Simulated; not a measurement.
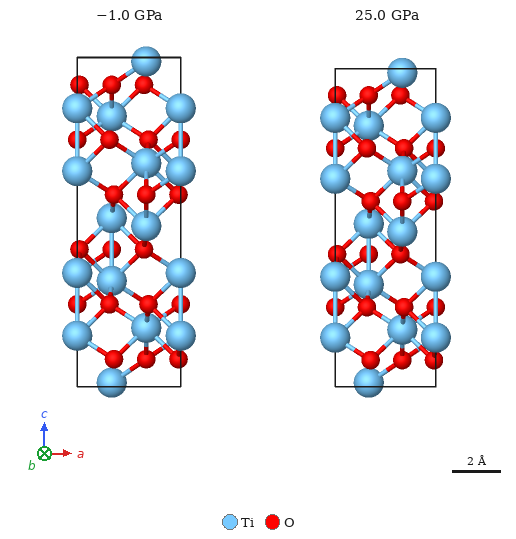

Solid Ti2O3 (set up in R-3c), relaxed (cell and atoms) at several target pressures. The picture shows the first and the last member. A ball-and-stick model of the conventional cell (3 times the calculation's cell), seen along the b axis. Lengths and directions refer to the drawn axes.

Computed with an electronic-structure code: DFT PBEsol, scalar-relativistic, plane waves, PAW. (plane-wave cutoff 420 eV; k-point mesh 12 × 12 × 12; occupations gaussian; smearing width 0.1 eV; no spin polarisation; cell and atoms relaxed; force threshold 0.008 eV/Å)

```tsv
pressure (GPa)	volume (Å³/atom)	a (Å)	c (Å)
−1.0	10.218	5.047	13.899
0.0	10.173	5.040	13.875
1.0	?	?	?
4.0	10.006	5.014	13.789
12.0	9.712	4.967	13.638
25.0	9.312	4.903	13.417
```

Fill in the missing row.

Murnaghan's form V = V₀(1 + B′P/B₀)^(−1/B′), with V₀ = 10.173 Å³ from the row at zero pressure, fits the other rows with B₀ = 234 GPa and B′ = 4.11 (largest miss 0.002 Å³). At 1.0 GPa it gives 10.173 × (1 + 4.11 × 1.0/234)^(−1/4.11) = 10.130 Å³ per atom. The calculation gives 10.128 Å³/atom (a = 5.032 Å, c = 13.854 Å). The estimate is 0.002 Å³/atom too high. From the first member to the last: Ti–Ti 2.933 → 2.851 Å, Ti–Ti 2.652 → 2.570 Å, O–Ti 2.002 → 1.932 Å.

The whole series:

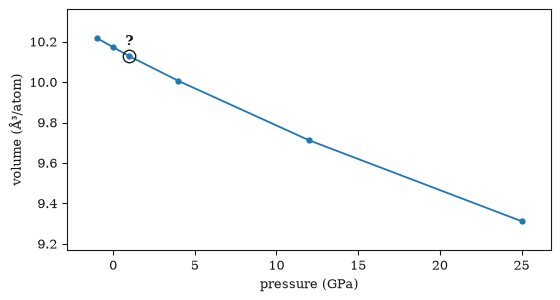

Timing: 6 of the runs behind this (inputs of 10 atoms) took 2 to 5.1 min of wall time each (median 2.4 min), on 2 threads of Intel Xeon Platinum 8488C (Sapphire Rapids). Among them: PBEsol cell relaxation, 5.1 min. Launch command: `dft run input.yaml --threads 2 --pin off --max-ram 5120MiB --backend cpu --events-out ev --progress --plain --runs-dir out`. The hosts were shared with other jobs. The program was a development build.
